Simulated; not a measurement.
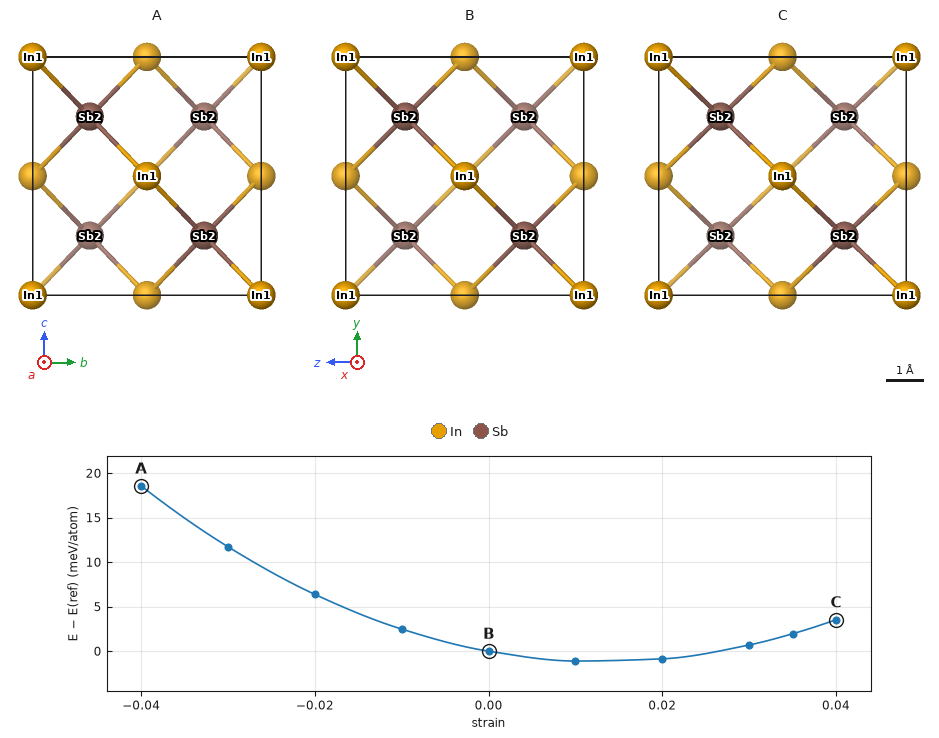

A scan of solid InSb (F-43m): the cell is strained along z alone, with the atoms kept at their fractional coordinates. x, y and z are the Cartesian axes of the input. The lettered frames are marked on the plot. Style: ball-and-stick. Shown: the conventional cell (4 times the calculation's cell), along the a axis. Lengths and directions refer to the drawn axes.

Level of theory: DFT PBEsol, scalar-relativistic, plane waves, PAW. (plane-wave cutoff 420 eV; k-point mesh 12 × 12 × 12; occupations gaussian; smearing width 0.15 eV; no spin polarisation). Energies (free energies at the smearing named) are counted from the cell as listed in its source, which wasn't relaxed.

> Read off the main features of the energy profile.

The lowest computed point lies at the strain 0.01 (−1.1 meV/atom). The end points stand at 18.6 meV/atom (−0.04) and 3.5 meV/atom (0.04). The unrelaxed reference is under a pressure of 0.8 GPa, which tilts the curve. The distortion takes the space group from F-43m to I-4m2. At the strain −0.04 the cell of the drawing goes b 6.478 → 6.219 Å.

The computed points:

```
strain  E − E(ref) (meV/atom)
−0.040                   18.6
−0.030                   11.7
−0.020                    6.4
−0.010                    2.5
 0.000                    0.0
 0.010                   −1.1
 0.020                   −0.9
 0.030                    0.7
 0.035                    2.0
 0.040                    3.5
```

Run times: 10 of the runs behind this (PBEsol single point; inputs of 2 atoms) took 9.3 to 70 s of wall time each (median 55 s), on one thread of AMD EPYC (Zen 3) or virtual AMD Turin (Zen 5). Launch command: `dft run input.yaml --threads 1 --pin off --max-ram 2560MiB --backend cpu --events-out ev --progress --plain --runs-dir out`. The hosts were shared, and the program was a development build.
